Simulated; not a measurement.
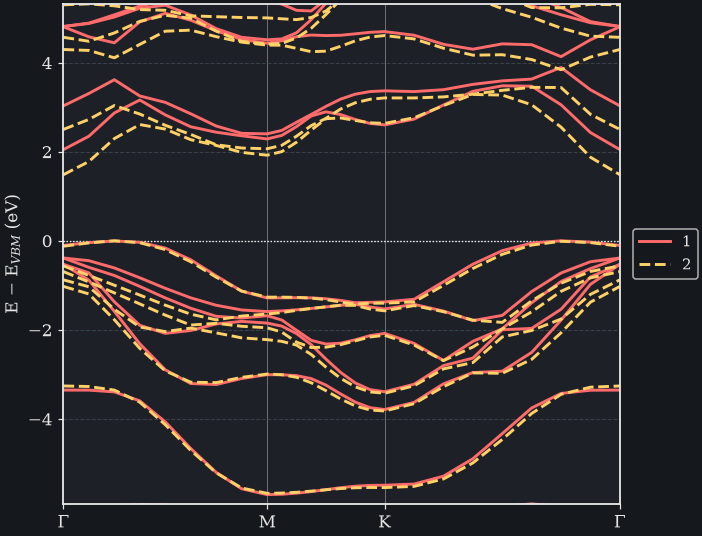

Band structures of GaSe (slab), 4 atoms in the cell, in two conditions, on a common k axis. Each is counted from its own valence-band top. DFT PBE+D3(BJ), scalar-relativistic, plane waves, PAW, no spin polarisation.

> Which set of bands belongs to which condition: a field of -0.2 V/Å along the normal or +5 % strain along y?

1: a field of -0.2 V/Å along the normal; 2: +5 % strain along y. With a field of -0.2 V/Å along the normal the gap along the path is 2.05 eV, indirect; with +5 % strain along y the gap along the path is 1.48 eV, indirect.

Of two timed runs behind this, the shorter needed 49 s of wall time and the longer 5.2 min, on 2 threads of Intel Xeon at 2.5 GHz (Skylake/Cascade Lake). Shared hosts; development build.
